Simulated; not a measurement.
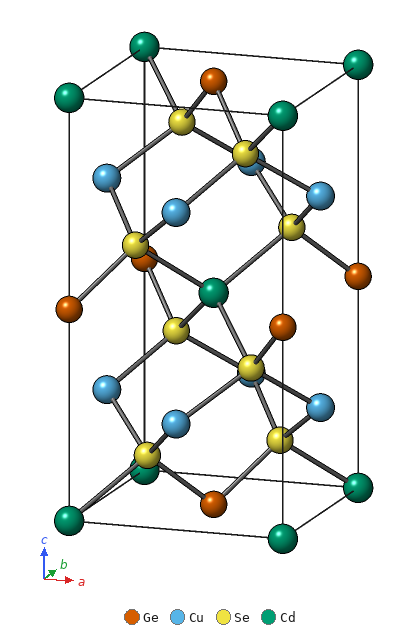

View slightly off an axis, drawn as a ball-and-stick model. The conventional unit cell is outlined; an atom on or near a face, edge or corner is repeated at each equivalent position.

Unit-cell dimensions: a = 5.83 Å, b = 5.83 Å, c = 11.21 Å, α = 90.00°, β = 90.00°, γ = 90.00°.

Connected in the drawing: Cd–Se up to 3.38 Å, Cu–Se up to 3.08 Å, Ge–Se up to 3.04 Å (cut-off distances).

The composition is CdCu2GeSe4.

> State the lattice type.

Body-centred tetragonal.

> What is the Hermann-Mauguin symbol of the space group?

I-42m (No. 121), with Ge on 2b, Cu on 4d, Se on 8i and Cd on 2a.

> What lies around Se?

Each Se has two Cu, one Ge and one Cd in a distorted tetrahedral arrangement (about 2.4 Å to Cu, 2.4 Å to Ge, 2.7 Å to Cd).

> Describe the connectivity.

The bonds build a three-dimensional framework.

Note that this is a structure as deposited in the Crystallography Open Database, scaled to 104.2 % of the listed volume, and that it hasn't been relaxed. The program was used for an electronic-structure calculation on it.

Run time: the run behind this (8 atoms in its input) needed 77 s (wall time) on 2 threads (processor not recorded). The program was a development build.
